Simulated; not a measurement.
**CdO$_{2}$: density, localisation and related maps**

```
Cd O
1.0
     3.47623    0.00000    0.00000
    -1.73811    3.01050    0.00000
     0.00000    0.00000    4.14808
Cd O
1 2
Cartesian
  0.0000 0.0000 0.0000
  0.0000 2.0070 1.0130
  1.7381 1.0035 3.1350
```

Space group P-3m1; a cell that goes back to a database of computed crystals (as listed there, or changed since), not necessarily the ambient phase; computed pressure about −11 GPa in this cell.

These are results of Kohn-Sham DFT of a periodic cell, r2SCANh, built-in PAW, not measurements.

In a PAW calculation such maps are meaningful between the atoms, not at the nuclei.

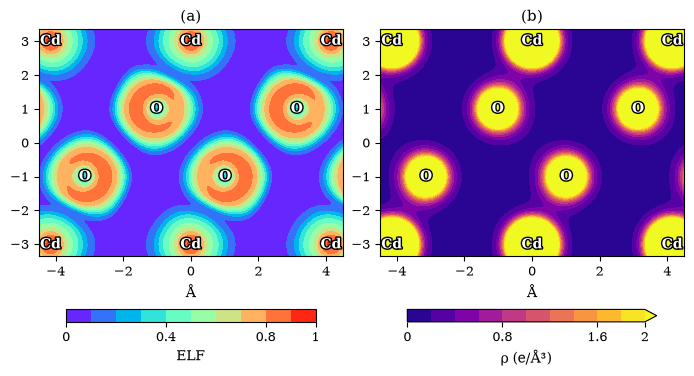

Figure 1. (a) ELF; (b) valence charge density (pseudo) on the (110) plane of the conventional cell.

### Describe what can be read from this map.

Atoms in the plane: Cd and O. Cd–O (2.25 Å): ρ is about 0.45 e/Å³ halfway; the ELF peaks at about 0.80 in the valence shell of O, 0.6 Å from its nucleus, and drops to about 0.10 between the two atoms: no localised pair shows between them. Between the atoms the lowest density in this plane is 0.02 e/Å³. The ELF also peaks beside O, away from the bonds: lone-pair regions. The features right at Cd lie inside the PAW spheres, where the map follows smoothed inner orbitals and isn't to be read closely.

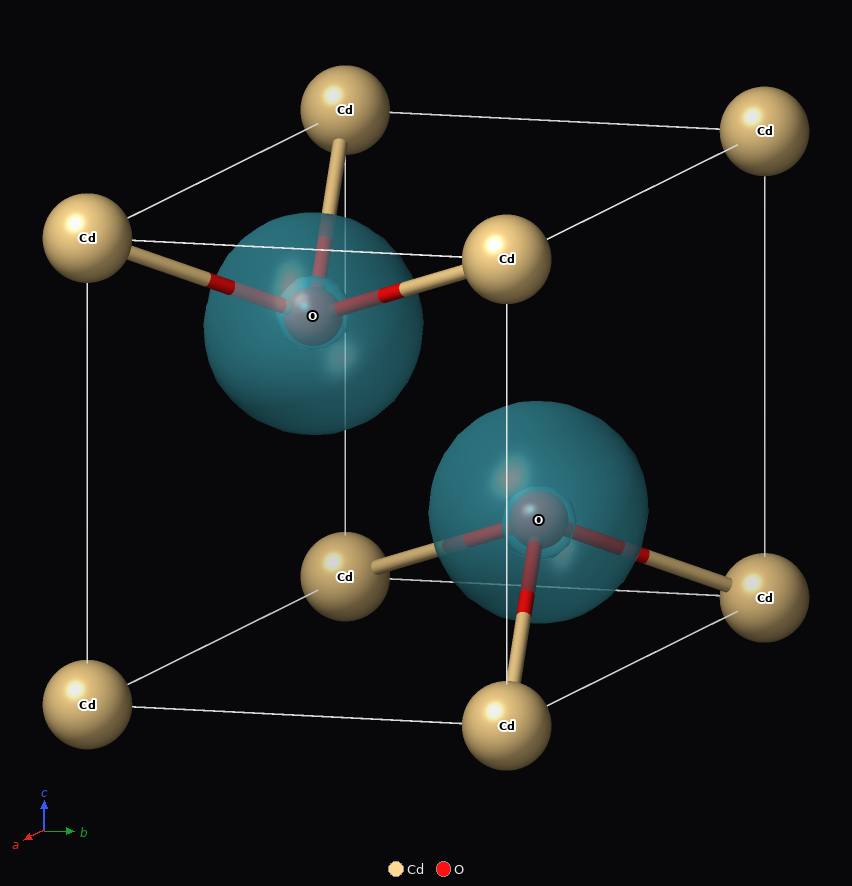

Figure 2. Isosurface of the electron localisation function at 0.65 (cyan), seen at an oblique angle. Only the valence region is drawn (cores and ρ < 0.01 e/Å³ removed). Sticks mark near contacts.

### What do the ELF domains correspond to?

The surface consists of two regions wrapped around O (the valence shell of each), counted in one cell of 3 atoms. Any copies at cell faces, edges or corners count once.

### Does the calculation make it a metal, or give it a gap?

It is metallic or semimetallic at this level of theory: no gap opens.

Timing: the r2SCANh single point behind this (3 atoms in its input) took 57 s of wall time on one NVIDIA H100 GPU, with 2 threads of AMD EPYC 7R13 (Zen 3). The host was shared with other jobs. The program was a development build.
